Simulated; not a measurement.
System: rocksalt CaSe, space group Fm-3m (No. 225), 2 atoms in the primitive cell, in a cell relaxed beforehand; cubic a = 5.935 Å. Here all lengths are changed by ±0.5 %, and the atoms are carried along without relaxing. Level of theory: r2SCAN, all-electron LAPW, no spin polarisation, no spin-orbit coupling, 6×6×6 k mesh, fixed occupations.

Unstrained, the conduction levels that are followed lie 2.52 eV (X) and 5.10 eV (L) above the valence top at Γ.

> How will the band edges respond?

For each 1 % of strain: +69 meV at X and −55 meV at L. Over dlnV = 3 % that gives deformation potentials of +2.3 eV at X and −1.8 eV at L, against the valence top.

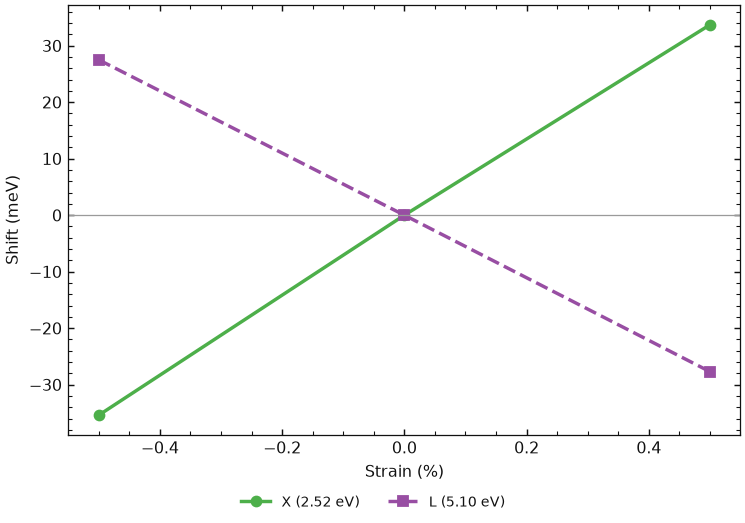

Shifts of the lowest conduction level at the points named, against the centre of the valence top at Γ (unstrained energies in the legend). The lowest empty level at Γ is degenerate or close to the next one, and isn't followed.

Spin-orbit coupling is left out, which matters for Se. LDA, GGA and most meta-GGA functionals understate gaps.

Run times: 3 timed runs behind this (inputs of 2 atoms) took 6.6 to 6.9 s of wall time each, on one thread of Arm Neoverse V2. Launch command: `dft run input.yaml --threads 1 --pin off --max-ram 3072MiB --backend cpu --events-out ev --progress --plain --runs-dir out`. The hosts were shared with other jobs. The program was a development build.
